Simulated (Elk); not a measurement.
GaP (space group F-43m, No. 216): a calculation's input that goes back to an entry of the Crystallography Open Database (an earlier step may have relaxed or displaced it).

```
Ga P
1.0
     5.45050    0.00000    0.00000
     0.00000    5.45050    0.00000
     0.00000    0.00000    5.45050
Ga P
4 4
Direct
  0.00000 0.00000 0.00000
  0.00000 0.50000 0.50000
  0.50000 0.00000 0.50000
  0.50000 0.50000 0.00000
  0.25000 0.25000 0.25000
  0.25000 0.75000 0.75000
  0.75000 0.25000 0.75000
  0.75000 0.75000 0.25000
```

Bonds are taken as Ga–P below 2.7 Å. The graph is simplified in the usual way: terminal and isolated atoms are pruned, two-connected atoms become edges.

Derive the underlying net.

The result is a uninodal 4-connected, three-periodic net: Ga and P are 4-connected nodes. It is the dia net, known from diamond, zinc blende and cristobalite. It is a single net, without interpenetration.

```json
{"node": "Ga and P", "links": "4", "point symbol": "6^6", "coordination sequence": "4 12 24 42 64"}
```

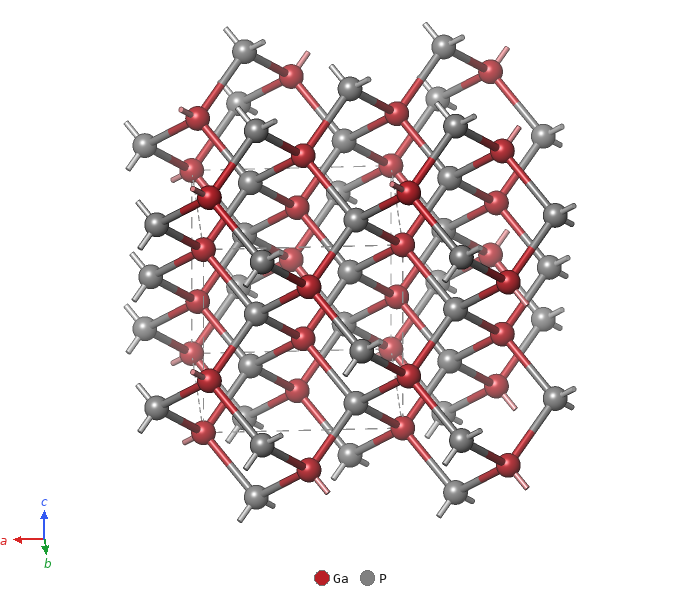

Nodes are coloured by element. Short stubs are edges that leave the cut-out.

Cost: the run behind this (2 atoms in its input) took 2.4 min on one thread (processor not recorded). Launch command: `OMP_NUM_THREADS=1 elk`.
